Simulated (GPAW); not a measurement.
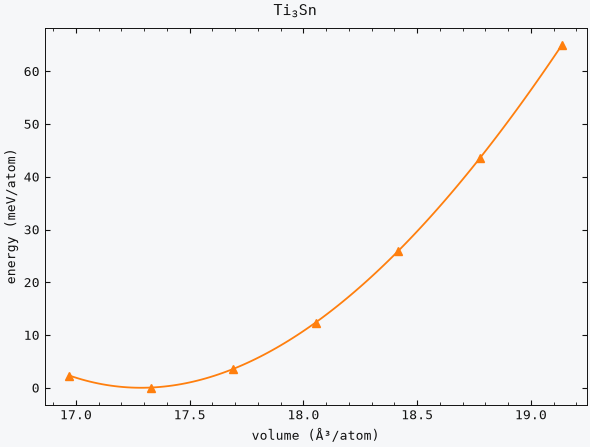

The figure shows the energy against volume for Ti₃Sn, space group Fm-3m (No. 225).

Starting cell:
```xyz
4
Lattice="0.0000 3.3052 3.3052 3.3052 0.0000 3.3052 3.3052 3.3052 0.0000" Properties=species:S:1:pos:R:3 pbc="T T T"
Sn    3.3052    3.3052    3.3052
Ti    0.0000    0.0000    0.0000
Ti    1.6526    1.6526    1.6526
Ti    4.9578    4.9578    4.9578
```

How it was computed, with GPAW 26.7.0: PAW DFT in plane waves, on a grid or in atomic orbitals, no spin polarisation; energies at scaled volumes of the given cell, shape and fractions fixed, counted from the fit's minimum, third-order Birch-Murnaghan fit. Level: PBEsol.

```json
{"setting": "k mesh", "value": "7×7×7"}
{"setting": "occupations", "value": "Fermi–Dirac"}
{"setting": "smearing width", "value": "0.05 eV"}
{"setting": "potentials", "value": "PAW data sets made by gpaw setup for the functional"}
{"setting": "wave cutoff", "value": "600 eV"}
{"setting": "program settings", "value": "basis pw"}
```

This calculation gives: equilibrium volume 17.29 Å³/atom and bulk modulus 125 GPa.

Now Sn is replaced by Al on all its sites, which gives Ti₃Al in the same structure. Predict the effect.

The equilibrium volume falls from 17.29 to 16.23 Å³/atom (−6.1 %) and the bulk modulus falls from 125 to 119 GPa (−4.8 %).

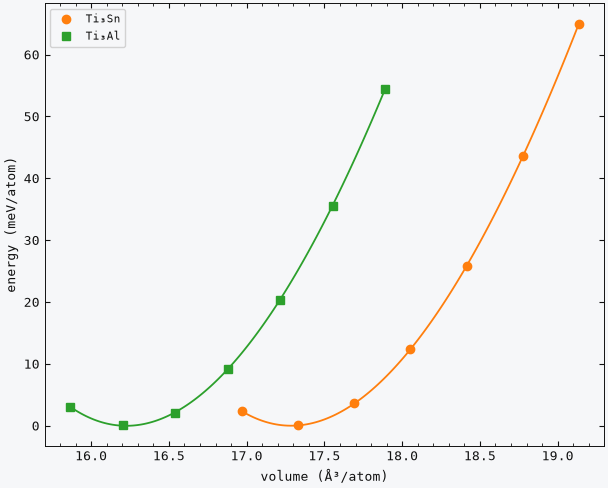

The two results together.

V0 and the bulk modulus come from third-order Birch–Murnaghan fits.

Of two timed runs behind this (PBEsol equation of state; inputs of 4 atoms), the shorter took 5.2 min of wall time and the longer 5.3 min, on one thread of Arm Neoverse V2. The hosts were shared with other jobs.
